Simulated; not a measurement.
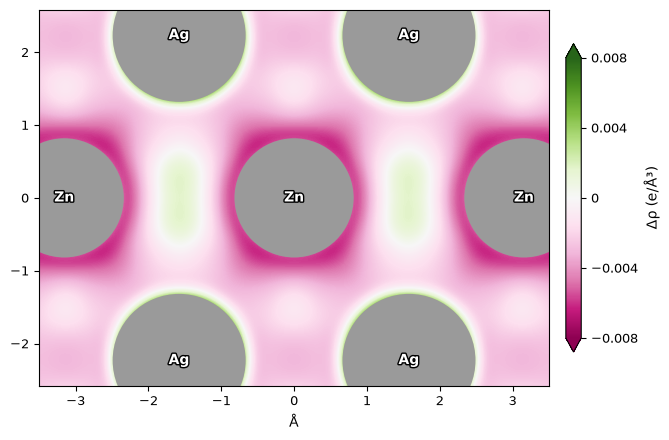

ZnAg: difference of two self-consistent densities at the same geometry, ρ(r2SCAN) − ρ(PBE), on the (11̄0) plane of the conventional cell. Grey discs cover the cores, where the PAW densities can't be compared. Cores are masked to 0.8 Å (Zn) and 0.9 Å (Ag).

Space group Pm-3m.

Both runs: unnamed code, scalar-relativistic, plane waves and PAW, same cutoff, k-points and PAW files (made with PBE).

**How does the change of level move the electrons?**

Against PBE, and outside the masked cores, the largest gain, 0.002 e/Å³, lies 1.6 Å from a zinc nucleus and 2.0 Å from a silver one, and the largest loss, 0.006 e/Å³, lies 0.9 Å from a zinc nucleus. Bader charges are Zn +0.30 and Ag −0.30 e with PBE and Zn +0.30 and Ag −0.30 e with r2SCAN. Among metals such charges hang on how the charge between the atoms is shared out. At this volume the pressure is 3 GPa with PBE and −2 GPa with r2SCAN.

Of two timed runs behind this (inputs of 2 atoms), the shorter took 14 s of wall time and the longer 16 s, on one thread of Arm Neoverse V1. The hosts were shared, and the program was a development build.
